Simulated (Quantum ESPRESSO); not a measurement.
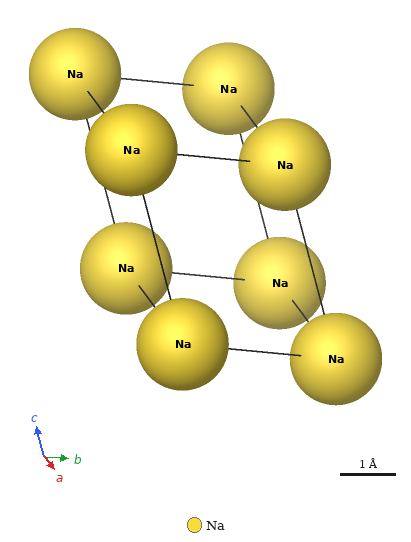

Fig. 1: The structure as given in the input (spheres-only view of the cell of the calculation, seen at an oblique angle). An atom can appear more than once, as a periodic image.

**Run report: Na, relaxation of cell and atoms (part 1 of 3)**

Na (Im-3m, 1 atom in the cell), computed with Kohn-Sham DFT of a periodic cell, PBEsol, SSSP 1.3 efficiency PBE, no spin polarisation (Quantum ESPRESSO 7.5).

The structure derives from an entry of the Crystallography Open Database.

### Input file
```
&CONTROL
  calculation = 'vc-relax'
  prefix = 'pwscf'
  outdir = './tmp'
  pseudo_dir = './pseudo'
  tprnfor = .true.
  tstress = .true.
  disk_io = 'low'
  nstep = 40
  forc_conv_thr = 0.0004
  etot_conv_thr = 1d-05
/
&SYSTEM
  ibrav = 0
  nat = 1
  ntyp = 1
  ecutwfc = 63
  ecutrho = 506
  nbnd = 10
  input_dft = 'pbesol'
  occupations = 'smearing'
  smearing = 'fd'
  degauss = 0.00367493
/
&ELECTRONS
  conv_thr = 2d-10
  electron_maxstep = 120
  mixing_beta = 0.5
/
&IONS
  ion_dynamics = 'bfgs'
/
&CELL
  cell_dynamics = 'bfgs'
  press = 50
  press_conv_thr = 0.3
/
ATOMIC_SPECIES
Na    22.9898 na_pbe_v1.5.uspp.F.UPF
CELL_PARAMETERS angstrom
  -2.1410000000    2.1410000000    2.1410000000
   2.1410000000   -2.1410000000    2.1410000000
   2.1410000000    2.1410000000   -2.1410000000
ATOMIC_POSITIONS crystal
Na     0.0000000000    0.0000000000    0.0000000000
K_POINTS automatic
9 9 9 0 0 0
```

Run as:
```bash
OMP_NUM_THREADS=1 pw.x -in pw.in > pw.out
```

### Output
```
This program is part of the open-source Quantum ESPRESSO suite
     for quantum simulation of materials; please cite
         "P. Giannozzi et al., J. Phys.:Condens. Matter 21 395502 (2009);
         "P. Giannozzi et al., J. Phys.:Condens. Matter 29 465901 (2017);
         "P. Giannozzi et al., J. Chem. Phys. 152 154105 (2020);
          URL
     in publications or presentations arising from this work. More details at

     IMPORTANT: XC functional enforced from input :
     Exchange-correlation= PBESOL
                           (   1   4  10   8   0   0   0)
     Any further DFT definition will be discarded
     Please, verify this is what you really want

     Message from routine setup:
     using ibrav=0 with symmetry is DISCOURAGED, use correct ibrav instead

     G-vector sticks info
     --------------------
     sticks:   dense  smooth     PW     G-vecs:    dense   smooth      PW
     Sum        1857     921    281                50765    17861    3043

     Using Slab Decomposition

     bravais-lattice index     =            0
     lattice parameter (alat)  =       7.0077  a.u.
     unit-cell volume          =     264.9150 (a.u.)^3
     number of atoms/cell      =            1
     number of atomic types    =            1
     number of electrons       =         9.00
     number of Kohn-Sham states=           10
     kinetic-energy cutoff     =      63.0000  Ry
     charge density cutoff     =     506.0000  Ry
     scf convergence threshold =      2.0E-10
     mixing beta               =       0.5000
     number of iterations used =            8  plain     mixing
     energy convergence thresh.=      1.0E-05
     force convergence thresh. =      4.0E-04
     press convergence thresh. =      3.0E-01
     Exchange-correlation= PBESOL
                           (   1   4  10   8   0   0   0)
     nstep                     =           40

     celldm(1)=   7.007711  celldm(2)=   0.000000  celldm(3)=   0.000000
     celldm(4)=   0.000000  celldm(5)=   0.000000  celldm(6)=   0.000000

     crystal axes: (cart. coord. in units of alat)
               a(1) = (  -0.577350   0.577350   0.577350 )
               a(2) = (   0.577350  -0.577350   0.577350 )
               a(3) = (   0.577350   0.577350  -0.577350 )

     reciprocal axes: (cart. coord. in units 2 pi/alat)
               b(1) = ( -0.000000  0.866025  0.866025 )
               b(2) = (  0.866025 -0.000000  0.866025 )
               b(3) = (  0.866025  0.866025  0.000000 )

     PseudoPot. # 1 for Na read from file:
     na_pbe_v1.5.uspp.F.UPF
     Pseudo is Ultrasoft, Zval =  9.0
     Generated by new atomic code, or converted to UPF format
     Using radial grid of  819 points,  5 beta functions with:
                l(1) =   0
                l(2) =   0
                l(3) =   1
                l(4) =   1
                l(5) =   2
     Q(r) pseudized with  8 coefficients,  rinner =    1.250   1.250   1.250
                                                       1.250   1.250

     atomic species   valence    mass     pseudopotential
     Na                9.00    22.98980     Na( 1.00)

     48 Sym. Ops., with inversion, found

   Cartesian axes

     site n.     atom                  positions (alat units)
         1        Na     tau(   1) = (   0.0000000   0.0000000   0.0000000  )

     number of k points=    35  Fermi-Dirac smearing, width (Ry)=  0.0037
                       cart. coord. in units 2pi/alat
        k(    1) = (   0.0000000   0.0000000   0.0000000), wk =   0.0027435
        k(    2) = (   0.0962250   0.0962250   0.0000000), wk =   0.0329218
        k(    3) = (   0.1924501   0.1924501   0.0000000), wk =   0.0329218
        k(    4) = (   0.2886751   0.2886751   0.0000000), wk =   0.0329218
        k(    5) = (   0.3849002   0.3849002   0.0000000), wk =   0.0329218
        k(    6) = (   0.1924501   0.0962250   0.0962250), wk =   0.0658436
        k(    7) = (   0.2886751   0.1924501   0.0962250), wk =   0.1316872
        k(    8) = (   0.3849002   0.2886751   0.0962250), wk =   0.1316872
        k(    9) = (   0.4811252   0.3849002   0.0962250), wk =   0.0658436
        k(   10) = (   0.3849002   0.1924501   0.1924501), wk =   0.0658436
        k(   11) = (   0.4811252   0.2886751   0.1924501), wk =   0.1316872
        k(   12) = (   0.5773503   0.2886751   0.2886751), wk =   0.0219479
        k(   13) = (   0.1924501   0.1924501   0.1924501), wk =   0.0219479
        k(   14) = (   0.2886751   0.2886751   0.1924501), wk =   0.0658436
        k(   15) = (   0.3849002   0.3849002   0.1924501), wk =   0.0658436
        k(   16) = (  -0.0000000  -0.0000000   0.1924501), wk =   0.0164609
        k(   17) = (   0.3849002   0.2886751   0.2886751), wk =   0.0658436
        k(   18) = (   0.4811252   0.3849002   0.2886751), wk =   0.0658436
        k(   19) = (   0.0000000  -0.0962250   0.2886751), wk =   0.0658436
        k(   20) = (  -0.0000000  -0.1924501   0.3849002), wk =   0.0658436
        k(   21) = (   0.0962250  -0.0962250   0.3849002), wk =   0.0658436
        k(   22) = (   0.0000000  -0.2886751   0.4811252), wk =   0.0658436
        k(   23) = (   0.0962250  -0.1924501   0.4811252), wk =   0.1316872
        k(   24) = (  -0.7698004  -0.2886751  -0.2886751), wk =   0.0658436
        k(   25) = (  -0.6735753  -0.1924501  -0.2886751), wk =   0.0658436
        k(   26) = (   0.3849002   0.3849002   0.3849002), wk =   0.0219479
        k(   27) = (   0.0000000   0.0000000   0.3849002), wk =   0.0164609
        k(   28) = (  -0.0000000  -0.0962250   0.4811252), wk =   0.0658436
        k(   29) = (   0.0000000  -0.1924501   0.5773503), wk =   0.0658436
        k(   30) = (   0.0962250  -0.0962250   0.5773503), wk =   0.0658436
        k(   31) = (  -0.7698004  -0.1924501  -0.1924501), wk =   0.0658436
        k(   32) = (  -0.0000000  -0.0000000   0.5773503), wk =   0.0164609
        k(   33) = (   0.0000000  -0.0962250   0.6735753), wk =   0.0658436
        k(   34) = (  -0.7698004  -0.0962250  -0.0962250), wk =   0.0219479
        k(   35) = (   0.0000000   0.0000000   0.7698004), wk =   0.0164609

     Dense  grid:    50765 G-vectors     FFT dimensions: (  54,  54,  54)

     Smooth grid:    17861 G-vectors     FFT dimensions: (  36,  36,  36)

     Initial potential from superposition of free atoms

     starting charge       8.9937, renormalised to       9.0000
     Starting wfcs are    5 randomized atomic wfcs +    5 random wfcs

     Self-consistent Calculation

     iteration #  1     ecut=    63.00 Ry     beta= 0.50
     Davidson diagonalization with overlap
     ethr =  1.00E-02,  avg # of iterations =  6.9

     Threshold (ethr) on eigenvalues was too large:
     Diagonalizing with lowered threshold

     Davidson diagonalization with overlap
     ethr =  2.07E-05,  avg # of iterations =  5.9

     total energy              =     -95.10950944 Ry
     estimated scf accuracy    <       0.00192690 Ry

     iteration #  2     ecut=    63.00 Ry     beta= 0.50
     Davidson diagonalization with overlap
     ethr =  2.14E-05,  avg # of iterations =  2.0

     total energy              =     -95.10976758 Ry
     estimated scf accuracy    <       0.00016891 Ry

     iteration #  3     ecut=    63.00 Ry     beta= 0.50
     Davidson diagonalization with overlap
     ethr =  1.88E-06,  avg # of iterations =  1.6

     total energy              =     -95.10970974 Ry
     estimated scf accuracy    <       0.00003321 Ry

     iteration #  4     ecut=    63.00 Ry     beta= 0.50
     Davidson diagonalization with overlap
     ethr =  3.69E-07,  avg # of iterations =  1.1

     total energy              =     -95.10969130 Ry
     estimated scf accuracy    <       0.00000060 Ry

     iteration #  5     ecut=    63.00 Ry     beta= 0.50
     Davidson diagonalization with overlap
     ethr =  6.68E-09,  avg # of iterations =  2.2

     total energy              =     -95.10968623 Ry
     estimated scf accuracy    <       0.00000080 Ry

     iteration #  6     ecut=    63.00 Ry     beta= 0.50
     Davidson diagonalization with overlap
     ethr =  6.68E-09,  avg # of iterations =  2.0

     total energy              =     -95.10968507 Ry
     estimated scf accuracy    <          4.0E-10 Ry

     iteration #  7     ecut=    63.00 Ry     beta= 0.50
     Davidson diagonalization with overlap
     ethr =  4.42E-12,  avg # of iterations =  3.0

     total energy              =     -95.10968474 Ry
     estimated scf accuracy    <          1.0E-09 Ry

     iteration #  8     ecut=    63.00 Ry     beta= 0.50
     Davidson diagonalization with overlap
     ethr =  4.42E-12,  avg # of iterations =  2.9

     total energy              =     -95.10968466 Ry
     estimated scf accuracy    <          1.3E-09 Ry

     iteration #  9     ecut=    63.00 Ry     beta= 0.50
     Davidson diagonalization with overlap
     ethr =  4.42E-12,  avg # of iterations =  2.0

     End of self-consistent calculation

          k = 0.0000 0.0000 0.0000 (  2243 PWs)   bands (ev):

   -51.5481 -23.4541 -23.4541 -23.4541  -1.8151  12.6973  12.6973  12.6974
    13.6723  13.6724

          k = 0.0962 0.0962 0.0000 (  2231 PWs)   bands (ev):

   -51.5479 -23.4576 -23.4553 -23.4541  -1.6064  10.5364  11.6885  11.9922
    12.4968  13.0063

          k = 0.1925 0.1925 0.0000 (  2239 PWs)   bands (ev):

   -51.5474 -23.4664 -23.4583 -23.4541  -0.9851   7.7996  10.5438  11.1030
    11.4179  12.3688

          k = 0.2887 0.2887 0.0000 (  2242 PWs)   bands (ev):

   -51.5469 -23.4763 -23.4617 -23.4541   0.0352   5.3533   9.7545  10.4818
    10.6975  11.7292

          k = 0.3849 0.3849 0.0000 (  2238 PWs)   bands (ev):

   -51.5466 -23.4827 -23.4639 -23.4540   1.4263   3.2492   9.3565  10.1691
    10.3383  11.3621

          k = 0.1925 0.0962 0.0962 (  2217 PWs)   bands (ev):

   -51.5476 -23.4637 -23.4566 -23.4550  -1.1914   9.0340   9.5389  11.1519
    12.4806  13.1926

          k = 0.2887 0.1925 0.0962 (  2233 PWs)   bands (ev):

   -51.5471 -23.4723 -23.4602 -23.4553  -0.3707   6.6477   8.4195  10.3046
    11.9011  13.3910

          k = 0.3849 0.2887 0.0962 (  2238 PWs)   bands (ev):

   -51.5467 -23.4796 -23.4638 -23.4553   0.8375   4.3920   7.8362   9.7721
    11.3886  13.2155

          k = 0.4811 0.3849 0.0962 (  2232 PWs)   bands (ev):

   -51.5465 -23.4825 -23.4652 -23.4553   2.2213   2.6561   7.6433   9.5918
    11.2095  13.0778

          k = 0.3849 0.1925 0.1925 (  2222 PWs)   bands (ev):

   -51.5467 -23.4771 -23.4640 -23.4567   0.6383   5.6104   6.3065   9.5809
    12.5105  13.3626

          k = 0.4811 0.2887 0.1925 (  2241 PWs)   bands (ev):

   -51.5464 -23.4790 -23.4682 -23.4572   2.0098   3.7995   5.6574   9.2082
    12.4699  14.2269

          k = 0.5774 0.2887 0.2887 (  2232 PWs)   bands (ev):

   -51.5463 -23.4745 -23.4745 -23.4579   3.3445   3.3445   4.2333   9.0177
    13.6674  13.6674

          k = 0.1925 0.1925 0.1925 (  2238 PWs)   bands (ev):

   -51.5472 -23.4710 -23.4569 -23.4569  -0.5748   7.8863   7.8863   9.1110
    14.3887  14.3887

          k = 0.2887 0.2887 0.1925 (  2239 PWs)   bands (ev):

   -51.5468 -23.4769 -23.4614 -23.4571   0.4380   5.6740   7.1215   8.1605
    14.0916  14.4986

          k = 0.3849 0.3849 0.1925 (  2246 PWs)   bands (ev):

   -51.5465 -23.4797 -23.4654 -23.4573   1.8160   3.6246   6.7395   7.7426
    13.7397  14.3097

          k =-0.0000-0.0000 0.1925 (  2226 PWs)   bands (ev):

   -51.5477 -23.4585 -23.4565 -23.4565  -1.3985  10.4333  10.4333  10.7143
    12.1418  13.1005

          k = 0.3849 0.2887 0.2887 (  2247 PWs)   bands (ev):

   -51.5466 -23.4775 -23.4651 -23.4596   1.6257   4.8509   5.4414   7.2604
    15.1553  15.6798

          k = 0.4811 0.3849 0.2887 (  2239 PWs)   bands (ev):

   -51.5465 -23.4758 -23.4689 -23.4601   2.9687   3.3962   5.0433   7.0272
    15.2311  16.5173

          k = 0.0000-0.0962 0.2887 (  2233 PWs)   bands (ev):

   -51.5473 -23.4662 -23.4596 -23.4569  -0.7796   7.9500   9.3526  10.1740
    11.8648  12.6278

          k =-0.0000-0.1925 0.3849 (  2238 PWs)   bands (ev):

   -51.5468 -23.4757 -23.4630 -23.4568   0.2371   5.5346   8.6242   9.5317
    11.9836  12.4727

          k = 0.0962-0.0962 0.3849 (  2233 PWs)   bands (ev):

   -51.5468 -23.4724 -23.4631 -23.4587   0.0353   6.7540   7.4124  10.2062
    11.2580  12.2952

          k = 0.0000-0.2887 0.4811 (  2233 PWs)   bands (ev):

   -51.5464 -23.4819 -23.4653 -23.4566   1.6224   3.4433   8.2586   9.1665
    11.6449  12.7156

          k = 0.0962-0.1925 0.4811 (  2237 PWs)   bands (ev):

   -51.5464 -23.4784 -23.4669 -23.4589   1.2345   4.7500   6.6051  10.0242
    11.6433  12.0546

          k =-0.7698-0.2887-0.2887 (  2231 PWs)   bands (ev):

   -51.5462 -23.4808 -23.4685 -23.4588   2.5954   3.0546   6.3966   9.8803
    11.5508  12.9064

          k =-0.6736-0.1925-0.2887 (  2234 PWs)   bands (ev):

   -51.5462 -23.4779 -23.4725 -23.4595   2.5822   4.0985   4.8241  10.9831
    11.3432  11.7610

          k = 0.3849 0.3849 0.3849 (  2253 PWs)   bands (ev):

   -51.5465 -23.4733 -23.4658 -23.4658   2.9521   4.4722   4.4722   5.7865
    17.6329  17.6330

          k = 0.0000 0.0000 0.3849 (  2238 PWs)   bands (ev):

   -51.5469 -23.4673 -23.4627 -23.4627  -0.1672   8.2785   8.2785   8.2922
    10.1076  14.3078

          k =-0.0000-0.0962 0.4811 (  2234 PWs)   bands (ev):

   -51.5464 -23.4742 -23.4663 -23.4635   0.8387   6.0553   7.5596   8.2207
    10.0606  14.1439

          k = 0.0000-0.1925 0.5774 (  2236 PWs)   bands (ev):

   -51.5461 -23.4796 -23.4687 -23.4631   2.2066   4.0158   7.2003   7.9317
    11.0578  12.9495

          k = 0.0962-0.0962 0.5774 (  2243 PWs)   bands (ev):

   -51.5460 -23.4770 -23.4708 -23.4648   2.0195   5.2344   5.9191   8.6781
     9.6942  12.7623

          k =-0.7698-0.1925-0.1925 (  2245 PWs)   bands (ev):

   -51.5459 -23.4782 -23.4730 -23.4648   3.3459   3.8003   5.4985   8.8220
    10.2181  11.5738

          k =-0.0000-0.0000 0.5774 (  2250 PWs)   bands (ev):

   -51.5459 -23.4736 -23.4701 -23.4701   1.8267   6.6746   6.8469   6.8469
     8.4542  12.5977

          k = 0.0000-0.0962 0.6736 (  2249 PWs)   bands (ev):

   -51.5457 -23.4771 -23.4725 -23.4704   3.1667   4.9231   6.4911   7.0043
     8.6746  10.8145

          k =-0.7698-0.0962-0.0962 (  2265 PWs)   bands (ev):

   -51.5455 -23.4759 -23.4759 -23.4711   4.4761   4.4761   5.3581   7.9173
     7.9173   9.8291

          k = 0.0000 0.0000 0.7698 (  2246 PWs)   bands (ev):

   -51.5454 -23.4756 -23.4750 -23.4750   4.4670   5.8653   6.1370   6.1370
     7.0858   9.1738

     the Fermi energy is     1.3303 ev

!    total energy              =     -95.10968463 Ry
     estimated scf accuracy    <          2.0E-11 Ry
     smearing contrib. (-TS)   =      -0.00024172 Ry
     internal energy E=F+TS    =     -95.10944291 Ry

     The total energy is F=E-TS. E is the sum of the following terms:
     one-electron contribution =     -89.71191794 Ry
     hartree contribution      =      45.07751872 Ry
     xc contribution           =     -14.04586295 Ry
     ewald contribution        =     -36.42918074 Ry

     convergence has been achieved in   9 iterations

     Forces acting on atoms (cartesian axes, Ry/au):

     atom    1 type  1   force =     0.00000000    0.00000000    0.00000000

     Total force =     0.000000     Total SCF correction =     0.000000

     Computing stress (Cartesian axis) and pressure

          total   stress  (Ry/bohr**3)                   (kbar)     P=       -5.63
  -0.00003827   0.00000000   0.00000000           -5.63        0.00        0.00
   0.00000000  -0.00003827   0.00000000            0.00       -5.63        0.00
   0.00000000   0.00000000  -0.00003827            0.00        0.00       -5.63

     BFGS Geometry Optimization
     Energy error            =      2.9E-03 Ry
     Gradient error          =      0.0E+00 Ry/Bohr
     Cell gradient error     =      5.6E+01 kbar

     number of scf cycles    =   1
     number of bfgs steps    =   0

     enthalpy           new  =     -95.0196418420 Ry

     new trust radius        =       0.0307753281 bohr
     new conv_thr            =       0.0000000002 Ry

     new unit-cell volume =    257.47225 a.u.^3 (    38.15345 Ang^3 )
     density =      1.00058 g/cm^3

CELL_PARAMETERS (angstrom)
  -2.120758809   2.120758809   2.120758809
   2.120758809  -2.120758809   2.120758809
   2.120758809   2.120758809  -2.120758809

ATOMIC_POSITIONS (crystal)
Na               0.0000000000        0.0000000000        0.0000000000

     NEW-OLD atomic charge density approx. for the potential
     New effective cutoffs (rho, wfc):  514.95   64.20

     Self-consistent Calculation

     iteration #  1     ecut=    63.00 Ry     beta= 0.50
     Davidson diagonalization with overlap
     ethr =  1.00E-06,  avg # of iterations =  3.9

     Threshold (ethr) on eigenvalues was too large:
     Diagonalizing with lowered threshold

     Davidson diagonalization with overlap
     ethr =  6.08E-09,  avg # of iterations =  2.0

     total energy              =     -95.11007001 Ry
     estimated scf accuracy    <       0.00000056 Ry

[... 53 further cycles ...]
     iteration #  4     ecut=    63.00 Ry     beta= 0.50
     Davidson diagonalization with overlap
     ethr =  7.72E-13,  avg # of iterations =  2.0

     total energy              =     -95.10112465 Ry
     estimated scf accuracy    <          4.6E-12 Ry

     iteration #  5     ecut=    63.00 Ry     beta= 0.50
     Davidson diagonalization with overlap
     ethr =  1.00E-13,  avg # of iterations =  2.0

     End of self-consistent calculation

          k = 0.0000 0.0000 0.0000 (  2243 PWs)   bands (ev):

   -49.3222 -21.1976 -21.1976 -21.1976  -0.7568  17.6097  17.6097  17.6097
    18.8831  18.8831

          k = 0.1106 0.1106-0.0000 (  2231 PWs)   bands (ev):

   -49.3210 -21.2124 -21.2022 -21.1977  -0.4757  15.0105  16.2991  17.1285
    17.5925  18.2172

          k = 0.2212 0.2212-0.0000 (  2239 PWs)   bands (ev):

   -49.3177 -21.2495 -21.2136 -21.1979   0.3544  11.5784  14.7871  16.3237
    16.3355  17.8744

          k = 0.3319 0.3319-0.0000 (  2242 PWs)   bands (ev):

   -49.3140 -21.2910 -21.2266 -21.1982   1.6975   8.5100  13.7413  15.4756
    15.7303  17.2418

          k = 0.4425 0.4425-0.0000 (  2238 PWs)   bands (ev):

   -49.3116 -21.3177 -21.2351 -21.1983   3.4858   5.8704  13.2135  15.0549
    15.4192  16.7970

          k = 0.2212 0.1106 0.1106 (  2217 PWs)   bands (ev):

   -49.3187 -21.2378 -21.2074 -21.2012   0.0798  13.0219  13.8644  16.3009
    17.4378  18.7566

          k = 0.3319 0.2212 0.1106 (  2233 PWs)   bands (ev):

   -49.3152 -21.2739 -21.2213 -21.2028   1.1660  10.0935  12.4128  15.3630
    16.8734  19.0206

          k = 0.4425 0.3319 0.1106 (  2238 PWs)   bands (ev):

   -49.3122 -21.3044 -21.2352 -21.2033   2.7363   7.2909  11.6520  14.7355
    16.3104  18.9520

          k = 0.5531 0.4425 0.1106 (  2232 PWs)   bands (ev):
```

Timing: the PBEsol cell relaxation behind this took 87 s of wall time on one thread of Arm Neoverse V2. The host was shared, so the time is rough.
